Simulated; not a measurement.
The coordinates of a crystal:

```cif
data_structure
_symmetry_space_group_name_H-M 'F -4 3 m'
_symmetry_Int_Tables_number 216
_cell_length_a 5.9599
_cell_length_b 5.9599
_cell_length_c 5.9599
_cell_angle_alpha 90.000
_cell_angle_beta 90.000
_cell_angle_gamma 90.000
_cell_volume 211.70
loop_
_atom_site_label
_atom_site_type_symbol
_atom_site_symmetry_multiplicity
_atom_site_Wyckoff_symbol
_atom_site_fract_x
_atom_site_fract_y
_atom_site_fract_z
_atom_site_occupancy
In1 In 4 a 0.00000 0.00000 0.00000 1
Sb1 Sb 4 c 0.25000 0.75000 0.75000 1
```

Question: What crystal do these data define?

Answer: The structure is one of InSb. Its lattice is face-centred cubic, its space group F-43m (No. 216). The structure is of the kind named zinc blende (sphalerite type). With Z = 4, the cell contains 4 In, 4 Sb. Each In atom has four Sb in a tetrahedral arrangement at 2.58 Å around it. Each Sb is bonded to four In in a tetrahedral arrangement at 2.58 Å. The bonds build a three-dimensional framework.

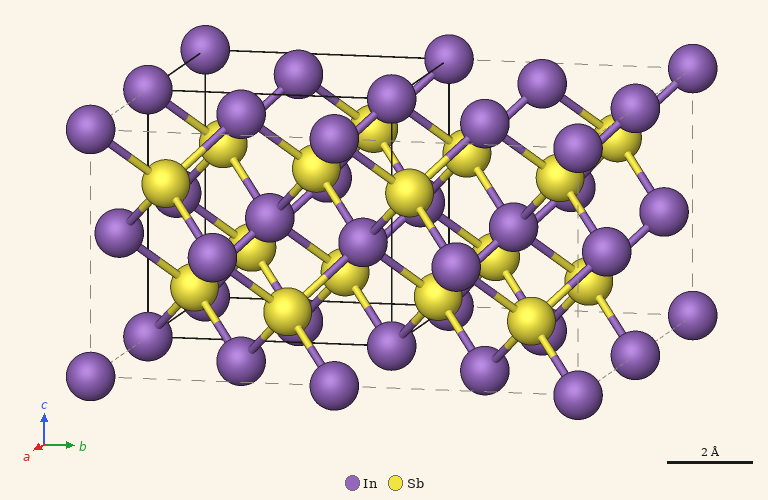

Shown here is a ball-and-stick view of the crystal, taken slightly off an axis. The drawing covers 2×2×1 cells, and the solid lines enclose one conventional unit cell. Colours: indium purple, antimony yellow.

The cell started as a structure as deposited in the Crystallography Open Database. The cell was then strained or its atoms displaced on purpose. The program was used for an electronic-structure calculation on it.

At this level of theory the run's own cell isn't at rest (compressed, at 26 GPa), so its distances can differ from those at equilibrium, the more so the softer the solid.

Timing: the PBE single point behind this (2 atoms in its input) took 4.3 s of wall time on one thread of Intel Xeon Platinum 8488C (Sapphire Rapids), with a peak memory of 0.42 GiB. Command: `dft run input.yaml --threads 1 --pin off --max-ram 2560MiB --backend cpu --events-out ev --progress --plain --runs-dir out`. The host was shared, and the program was a development build.
